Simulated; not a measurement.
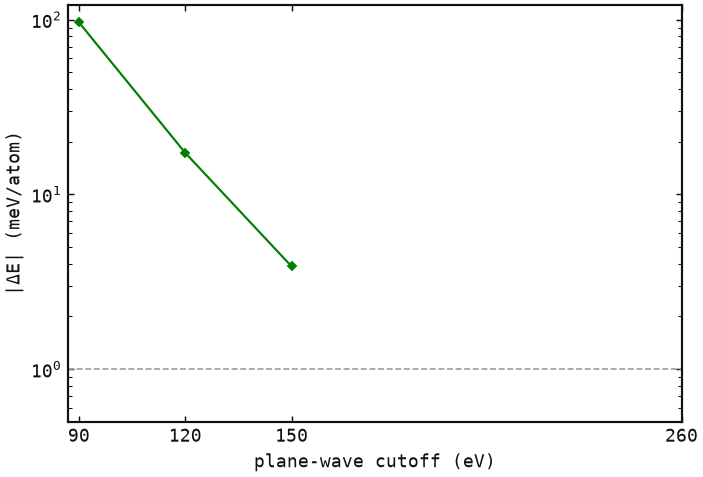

One cell, run at 4 values of the plane-wave cutoff (density cutoff scaled with it).
LaN (Fm-3m, 2 atoms in the cell); DFT, PBE, all-electron LAPW, scalar-relativistic; 8×8×8 k-mesh, Fermi–Dirac smearing of 0.01 eV.
ΔE is the free energy less its value at the largest setting, 260 eV.
Dashed lines or grey bands mark the tolerance: 1 meV/atom.

> From which setting is the free energy converged to 1 meV/atom?

The free energy at the last setting but one, 150 eV, is still more than 1 meV/atom from the largest setting's value, so the scan doesn't show it converged. It is off by 96 meV/atom at 90 eV, 17 meV/atom at 120 eV and 3.9 meV/atom at 150 eV (always above it). The smaller bases give higher energies, which fall towards the limit as the basis grows.

Run times: 4 timed runs behind this (inputs of 2 atoms) took 3.1 to 5.3 s of wall time each, on one thread (processor not recorded). The program was a development build.
